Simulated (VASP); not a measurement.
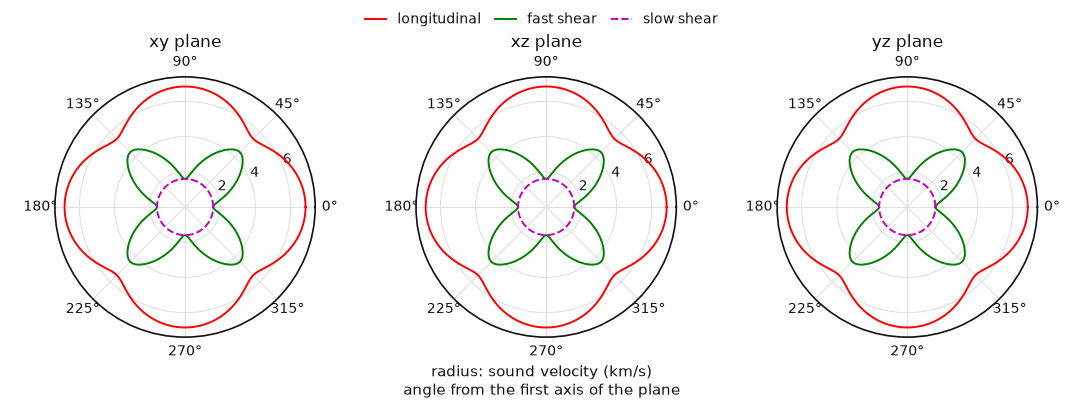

Method: plane-wave DFT, no spin polarisation; elastic constants in Voigt order on the axes of the given cell (VASP 6.6.1). Level: PBEsol.

- k mesh: 10×10×10
- occupations: Gaussian
- smearing width: 0.02 eV
- potentials: VASP PAW PBE potentials, hard
- wave cutoff: 900 eV

Structure:
```yaml
crystal:
  lattice:
    - [0.00000, 2.72966, 2.72966]
    - [2.72966, 0.00000, 2.72966]
    - [2.72966, 2.72966, 0.00000]
  atoms:
    - { symbol: Y, position: [0.50000, 0.50000, 0.50000] }
    - { symbol: S, position: [0.00000, 0.00000, 0.00000] }
```

Figure. Sound velocities against the direction of travel in the xy, xz and yz planes, from the elastic constants and the density for YS, space group Fm-3m (No. 225).

Along x the longitudinal wave runs at 6.84 km/s and the transverse ones at 1.60 and 1.60 km/s, the same along y and z; along x + y they run at 5.48, 4.40 and 1.60 km/s (density 4.94 g/cm³). Over all directions E runs from 36 to 219 GPa, a ratio of 6.0, a strong anisotropy. E is 219 GPa along x, y and z alike, and 36 GPa along the body diagonal x + y + z. The Hill averages are K = 104 GPa and G = 33 GPa; K/G = 3.18.

Input of the run:
```
SYSTEM = YS
ALGO = Normal
EDIFF = 1E-8
ENCUT = 900
GGA = PS
IBRION = 6
ISIF = 3
ISMEAR = 0
LASPH = .TRUE.
LCHARG = .FALSE.
LREAL = .FALSE.
LWAVE = .FALSE.
NELM = 100
NFREE = 2
NSW = 1
POTIM = 0.015
PREC = Accurate
SIGMA = 0.02
```

Command:
```bash
cat potpaw_PBE.64/Y_sv/POTCAR potpaw_PBE.64/S_h/POTCAR > POTCAR
mpirun -np 1 vasp_std > vasp.out
```

Run time: the PBEsol single point behind this (2 atoms in its input) needed 27 min (wall time) on one MPI rank of Intel Xeon Platinum 8488C (Sapphire Rapids). The host was shared, so the time is rough.
